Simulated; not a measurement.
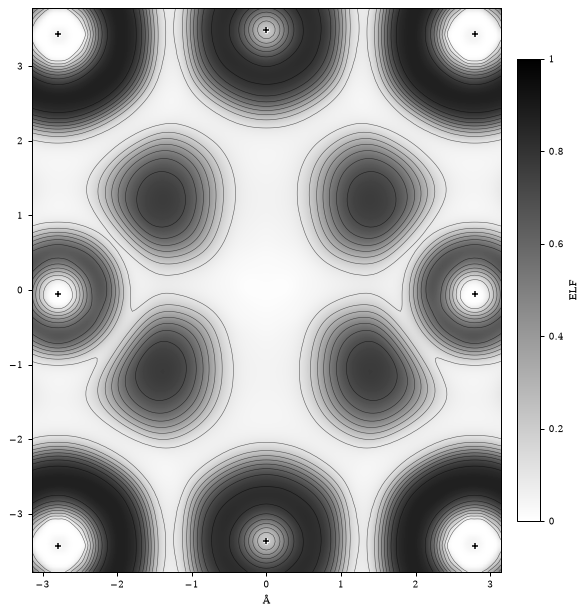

The electron localisation function on a plane through atoms (crosses mark nuclei in the plane).

Method: Kohn-Sham DFT of a periodic cell, PBE, built-in PAW.

Candidates:
A. CuO, a = 4.10 Å, b = 4.04 Å, c = 5.18 Å, α = 90.00°, β = 90.27°, γ = 90.00°. Space group C2/c; a cell that goes back to a database of computed crystals (as listed there, or changed since), not necessarily the ambient phase; computed pressure about 6 GPa in this cell; the program warned that the cutoff is below the recommended one.
B. BaTiO3, a = 5.59 Å, b = 5.59 Å, c = 6.85 Å, α = 90.00°, β = 90.00°, γ = 120.00°. Space group R3m; computed pressure about 10 GPa in this cell.

> Which system is this?

Candidate B: BaTiO3 on the (100) plane of the conventional cell, which holds Ba, Ti and O. Ba–O (2.80 Å): the ELF is about 0.15 at the midpoint; a closed-shell, largely ionic contact.

Wall time of the runs: PBE single point (4 atoms), 5.5 s; PBE cell relaxation (5 atoms), 36 s. They ran on 2 threads of Arm Neoverse V2. Each time covers all that its run computed. The hosts were shared, so the times are rough. The program was a development build.
